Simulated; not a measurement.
Single-point calculation of VB18N18Cl3O (part 1 of 2)

The run: single-point calculation of VB18N18Cl3O (slab, 41 atoms in the cell). Method and program: DFT PBE+D3(BJ), scalar-relativistic, plane waves, PAW, no spin polarisation.

The structure derives from an entry of the Crystallography Open Database. It belongs to a series of runs on one base structure; here: the whole at its places in the relaxed adsorbed structure.

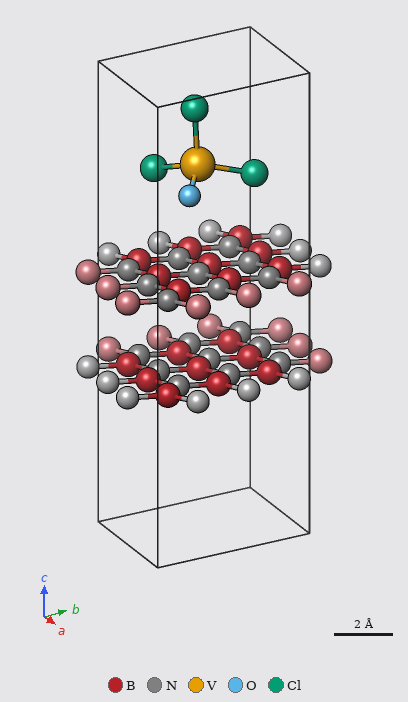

Figure 1. The structure (ball-and-stick view of the cell of the calculation, with the vacuum cut short, seen slightly off an axis; neighbours outside the cell are drawn fainter). An atom can appear more than once, as a periodic image.

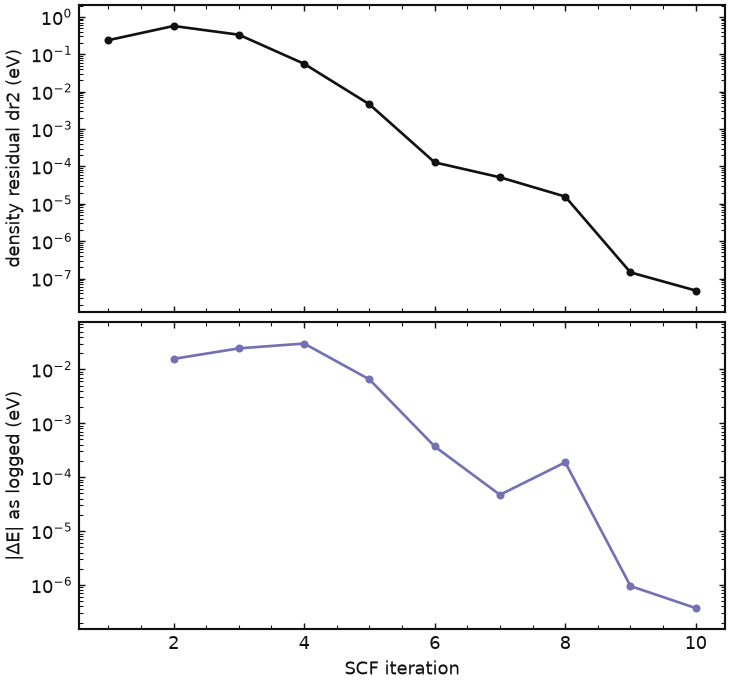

Figure 2. Convergence of the self-consistent field: density residual dr2 and size of the energy change against the SCF iteration. The residual comes down, with one marked jump up, by a factor of about 2.5, at step 2.

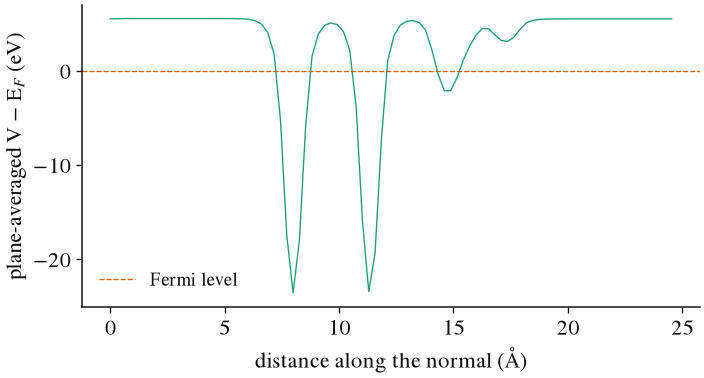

Figure 3. Plane average of the electrostatic potential energy of an electron across the cell, from the Fermi level. The vacuum level lies 5.48 eV above the Fermi level on the upper side and 5.52 eV on the lower.

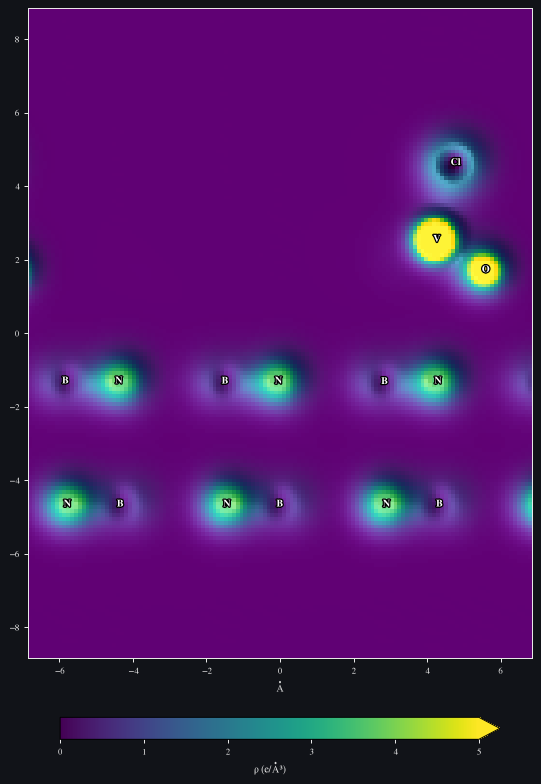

Figure 4. Valence pseudo-density on the (110) plane of the calculation cell, a cut from vacuum to vacuum. B–N (1.45 Å): the density is about 1.8 e/Å³ at the midpoint. V–O (1.57 Å): the density is about 2.1 e/Å³ at the midpoint. V–Cl (2.15 Å): ρ is about 0.78 e/Å³ halfway. The density dies away to nearly zero in the vacuum. In a PAW calculation such maps are meaningful between the atoms, not at the nuclei.

The input that produced these results follows, with the program's output.

Input file:
```yaml
crystal:
  lattice:
    - [7.5193143265, 0.0, 0.0]
    - [-3.7596571633, 6.5119172258, 0.0]
    - [0.0, 0.0, 24.8030245264]
  atoms:
    - { symbol: B, position: [0.2222222222, 0.1111111111, 0.3225413091] }
    - { symbol: B, position: [0.2222222222, 0.4444444444, 0.3225413091] }
    - { symbol: B, position: [0.2222222222, 0.7777777778, 0.3225413091] }
    - { symbol: B, position: [0.5555555556, 0.1111111111, 0.3225413091] }
    - { symbol: B, position: [0.5555555556, 0.4444444444, 0.3225413091] }
    - { symbol: B, position: [0.5555555556, 0.7777777778, 0.3225413091] }
    - { symbol: B, position: [0.8888888889, 0.1111111111, 0.3225413091] }
    - { symbol: B, position: [0.8888888889, 0.4444444444, 0.3225413091] }
    - { symbol: B, position: [0.8888888889, 0.7777777778, 0.3225413091] }
    - { symbol: "N", position: [0.1111111111, 0.2222222222, 0.3225413091] }
    - { symbol: "N", position: [0.1111111111, 0.5555555556, 0.3225413091] }
    - { symbol: "N", position: [0.1111111111, 0.8888888889, 0.3225413091] }
    - { symbol: "N", position: [0.4444444444, 0.2222222222, 0.3225413091] }
    - { symbol: "N", position: [0.4444444444, 0.5555555556, 0.3225413091] }
    - { symbol: "N", position: [0.4444444444, 0.8888888889, 0.3225413091] }
    - { symbol: "N", position: [0.7777777778, 0.2222222222, 0.3225413091] }
    - { symbol: "N", position: [0.7777777778, 0.5555555556, 0.3225413091] }
    - { symbol: "N", position: [0.7777777778, 0.8888888889, 0.3225413091] }
    - { symbol: B, position: [0.1070483264, 0.2250006105, 0.457206832] }
    - { symbol: B, position: [0.1069710127, 0.5583863541, 0.4573310587] }
    - { symbol: B, position: [0.1070822118, 0.8917270466, 0.4573566825] }
    - { symbol: B, position: [0.4403654814, 0.2249187287, 0.4573006147] }
    - { symbol: B, position: [0.4403187696, 0.5585067319, 0.4568932971] }
    - { symbol: B, position: [0.4404172301, 0.8918450406, 0.4571984455] }
    - { symbol: B, position: [0.7737169991, 0.2250971425, 0.4575878602] }
    - { symbol: B, position: [0.7738688902, 0.5584328362, 0.457464909] }
    - { symbol: B, position: [0.7738042532, 0.8917537731, 0.4572307984] }
    - { symbol: "N", position: [0.2182126721, 0.1139275221, 0.4571255882] }
    - { symbol: "N", position: [0.2181718769, 0.4473046962, 0.4570238658] }
    - { symbol: "N", position: [0.2181926342, 0.7806223845, 0.457521618] }
    - { symbol: "N", position: [0.5515131454, 0.113962909, 0.4573510742] }
    - { symbol: "N", position: [0.5513964631, 0.4473765022, 0.4574884312] }
    - { symbol: "N", position: [0.5515034072, 0.7806499025, 0.4568613983] }
    - { symbol: "N", position: [0.8848679112, 0.1139413574, 0.4576193061] }
    - { symbol: "N", position: [0.8848462421, 0.4472964808, 0.4574967201] }
    - { symbol: "N", position: [0.8848563718, 0.7805899186, 0.4573810391] }
    - { symbol: V, position: [0.5414469166, 0.4424197372, 0.6129641371] }
    - { symbol: O, position: [0.6510621942, 0.3466713425, 0.5795650541] }
    - { symbol: Cl, position: [0.6788872098, 0.762814314, 0.5935112701] }
    - { symbol: Cl, position: [0.5842522818, 0.406205719, 0.6971086613] }
    - { symbol: Cl, position: [0.2195266991, 0.2799116799, 0.5941679363] }
basis:
  ecutwfc: 420
kpoints:
  mp_grid: { grid: [3, 3, 1] }
hamiltonian:
  xc: pbe
  dispersion: d3bj
scf:
  occupations: { method: gaussian, width: 0.05 }
output:
  forces: true
  eigenvalues: true
  write_density: true
  volumetric_format: npy
efield:
  axis: 3
  dipole_correction: true
  ramp_width: 0.04
```

Command:
```bash
dft run input.yaml --threads 4 --pin off --max-ram 10240MiB --backend cpu --events-out ev --progress --plain --runs-dir out
```

The program's output:
```
Engine: dft, x86_64-unknown-linux-gnu
Pseudopotentials: kind: paw
Pseudopotential: B, paw, valence charge 3, recommended cutoff 420 eV (normal), B.paw
Pseudopotential: N, paw, valence charge 5, recommended cutoff 420 eV (normal), N.paw
Pseudopotential: V, paw, valence charge 13, recommended cutoff 420 eV (normal), V.paw
Pseudopotential: O, paw, valence charge 6, recommended cutoff 420 eV (normal), O.paw
Pseudopotential: Cl, paw, valence charge 7, recommended cutoff 420 eV (normal), Cl.paw
Functional definition: PBE
  parameter kappa = 0.804
  parameter beta = 0.06672455060314922
  exchange = pbe_x(kappa = kappa, mu = beta*pi^2/3)
  correlation = pbe_c(beta = beta)
Crystal: 41 atoms, lattice volume = 1214.484 Å³
Basis set: ecut = 420 eV, 23759 PW (Γ), exchange–correlation on 108×108×360 points (8 copies of the dense FFT grid, shifted against one another)
Bands: 133, of which v1, the nominal top of the filled ones, is band 92 counted from 1 (91 counted from 0)
Symmetry: 1 space group operations
Space group: P1 (ITA 1), of the structure as read, at distance tolerance 1.1e-4 Å
k-points: 5 of 9 (time reversal used)
Non-local potential: B, projectors of the file, l = 0: 2, l = 1: 2, l = 2: 1
Non-local potential: N, projectors of the file, l = 0: 2, l = 1: 2, l = 2: 1
Non-local potential: V, projectors of the file, l = 0: 3, l = 1: 2, l = 2: 3, l = 3: 1
Non-local potential: O, projectors of the file, l = 0: 2, l = 1: 2, l = 2: 1
Non-local potential: Cl, projectors of the file, l = 0: 2, l = 1: 2, l = 2: 2
PAW form: soft (Blöchl's): semilocal exchange-correlation on the pseudo side does not see the compensation charge
PAW one-centre angular grid: B, 110 points (default); XC on 64 Gauss nodes
PAW one-centre angular grid: N, 110 points (default); XC on 64 Gauss nodes
PAW one-centre angular grid: V, 590 points (default); XC on 64 Gauss nodes
PAW one-centre angular grid: O, 110 points (default); XC on 64 Gauss nodes
PAW one-centre angular grid: Cl, 110 points (default); XC on 64 Gauss nodes
Initial density: superposition of atomic densities (neutral atoms: chi_scale 0, normalization atom), corrected by the library's trained network
Initial wavefunctions: pseudopotential atomic-orbital guess
Functional: x = pbe(κ = 0.804, μ = 0.2195149727645171), c = pbe(β = 0.06672455060314922)
SCF iter   1: F=—  HF=-16491.276273 eV  |F-HF|=—  |Δ(HF+E_count)|=         —  Δρ=2.74e-3  dr2=2.38e-1  ethr=1.77e-3  p=-0.338 e·Å  D=-5.03e-2 V/Å  ΔV_dip=1.25 eV  dr2_dipole=4.33e-2  V_vac-E_F(+/−)=5.77/4.52 eV  ⟨swp⟩=7.0  Hψ=3369  notcnv=0  defer=119
efield: sawtooth ramp at fractional position 0.9898 (placed from the atoms, in the widest stretch of the axis that holds none; the zero of the levels goes with the place), width 0.0400; the density the first Hamiltonian is built on has a dipole p = -0.338 e·Å; the dipole correction subtracts the counter field D = -5.03e-2 V/Å, which shifts the + side's vacuum level by +1.25 eV against the − side's; the planar-averaged density in the ramp window peaks in size at 1.0e-4 e/Å³
preconditioner: auto → Resta (q_TF=auto, 1.992 Å⁻¹)  ε∞=2.1  [insulator: Δε(μ)=1.713 eV  Ē_g=13.703 eV  σ=0.050 eV  W_gap=1.00  n_scr=164 (ndim 8)  ℏωp=14.1 eV  f_vac=0.613  D(μ)=0.00/eV (n_scr^D=0)  ε∞_Penn≈2.1  vacuum switching on, ρ_ref=1.4e-2 e/Å³]
SCF iter   2: F=—  HF=-16491.260629 eV  |F-HF|=—  |Δ(HF+E_count)|=   1.56e-2  Δρ=5.72e-3  dr2=5.70e-1  ethr=1.29e-4  p=-0.111 e·Å  D=-1.65e-2 V/Å  ΔV_dip=0.41 eV  dr2_dipole=1.68e-3  V_vac-E_F(+/−)=5.74/5.33 eV  ⟨swp⟩=3.0  Hψ=1275  notcnv=0  defer=178
SCF iter   3: F=—  HF=-16491.236201 eV  |F-HF|=—  |Δ(HF+E_count)|=   2.44e-2  Δρ=4.41e-3  dr2=3.33e-1  ethr=1.29e-4  p=-0.085 e·Å  D=-1.27e-2 V/Å  ΔV_dip=0.32 eV  dr2_dipole=3.77e-3  V_vac-E_F(+/−)=5.51/5.19 eV  ⟨swp⟩=3.0  Hψ=1051  notcnv=0  defer=180
SCF iter   4: F=—  HF=-16491.206177 eV  |F-HF|=—  |Δ(HF+E_count)|=   3.00e-2  Δρ=1.65e-3  dr2=5.55e-2  ethr=1.29e-4  p=-0.035 e·Å  D=-5.20e-3 V/Å  ΔV_dip=0.13 eV  dr2_dipole=4.38e-4  V_vac-E_F(+/−)=5.48/5.35 eV  ⟨swp⟩=2.0  Hψ=906  notcnv=0  defer=180
SCF iter   5: F=—  HF=-16491.199682 eV  |F-HF|=—  |Δ(HF+E_count)|=   6.49e-3  Δρ=5.63e-4  dr2=4.58e-3  ethr=3.02e-5  p=-0.006 e·Å  D=-9.57e-4 V/Å  ΔV_dip=0.02 eV  dr2_dipole=1.17e-4  V_vac-E_F(+/−)=5.50/5.48 eV  ⟨swp⟩=2.0  Hψ=833  notcnv=0  defer=180
SCF iter   6: F=—  HF=-16491.199311 eV  |F-HF|=—  |Δ(HF+E_count)|=   3.71e-4  Δρ=1.14e-4  dr2=1.28e-4  ethr=2.49e-6  p=0.012 e·Å  D=1.72e-3 V/Å  ΔV_dip=-0.04 eV  dr2_dipole=9.95e-8  V_vac-E_F(+/−)=5.48/5.53 eV  ⟨swp⟩=2.0  Hψ=863  notcnv=0  defer=180
SCF iter   7: F=—  HF=-16491.199358 eV  |F-HF|=—  |Δ(HF+E_count)|=   4.70e-5  Δρ=5.49e-5  dr2=5.11e-5  ethr=6.97e-8  p=0.010 e·Å  D=1.49e-3 V/Å  ΔV_dip=-0.04 eV  dr2_dipole=1.66e-6  V_vac-E_F(+/−)=5.49/5.52 eV  ⟨swp⟩=2.0  Hψ=892  notcnv=0  defer=180
SCF iter   8: F=—  HF=-16491.199170 eV  |F-HF|=—  |Δ(HF+E_count)|=   1.88e-4  Δρ=3.05e-5  dr2=1.56e-5  ethr=2.78e-8  p=0.011 e·Å  D=1.64e-3 V/Å  ΔV_dip=-0.04 eV  dr2_dipole=5.08e-9  V_vac-E_F(+/−)=5.48/5.52 eV  ⟨swp⟩=2.0  Hψ=678  notcnv=0  defer=180
SCF iter   9: F=—  HF=-16491.199169 eV  |F-HF|=—  |Δ(HF+E_count)|=   9.55e-7  Δρ=4.14e-6  dr2=1.46e-7  ethr=8.45e-9  p=0.011 e·Å  D=1.65e-3 V/Å  ΔV_dip=-0.04 eV  dr2_dipole=3.54e-11  V_vac-E_F(+/−)=5.48/5.52 eV  ⟨swp⟩=2.0  Hψ=538  notcnv=0  defer=180
SCF iter  10: F=-16491.199169 eV  HF=-16491.199169 eV  |F-HF|=1.58e-8  |Δ(HF+E_count)|=   3.73e-7  Δρ=1.95e-6  dr2=4.78e-8  ethr=5.43e-11  p=0.011 e·Å  D=1.65e-3 V/Å  ΔV_dip=-0.04 eV  dr2_dipole=5.00e-10  V_vac-E_F(+/−)=5.48/5.52 eV  ⟨swp⟩=28.6  Hψ=6266  notcnv=0
SCF 1 converged in 10 iterations: F = -16491.199169 eV  dr2 = 4.78e-8
  greatest PAW one-centre occupation: 1.000 electrons in one spin orbital (limit 2), on the V atom at site 36 (counted from 0), in its partial waves of l = 0
SCF converged after 10 iterations
Free energy (F): -16491.199169 eV
Harris-Foulkes:  -16491.199169 eV  (|F-HF|=1.58e-8)
Internal energy: -16491.199169 eV  (E = F + TS)
E sigma→0 (E₀):  -16491.199169 eV
Fermi energy:    -1.810177 eV
Dipole field:    D = 0.001634 V/Å  (p = 0.010966 e·Å, saw-weighted, corrected)
Work function:   Φ+ = 5.4839 eV   Φ− = 5.5244 eV
Levels:          The Fermi level and band energies are counted from a zero that moves with the ramp; work functions are not
```

The PBE+D3(BJ) single point behind this (41 atoms in its input) took 12 s (wall time) on 4 threads of AMD EPYC 9R45 (Zen 5), with a peak memory of 3.4 GiB. The host was shared with other jobs. The program was a development build.
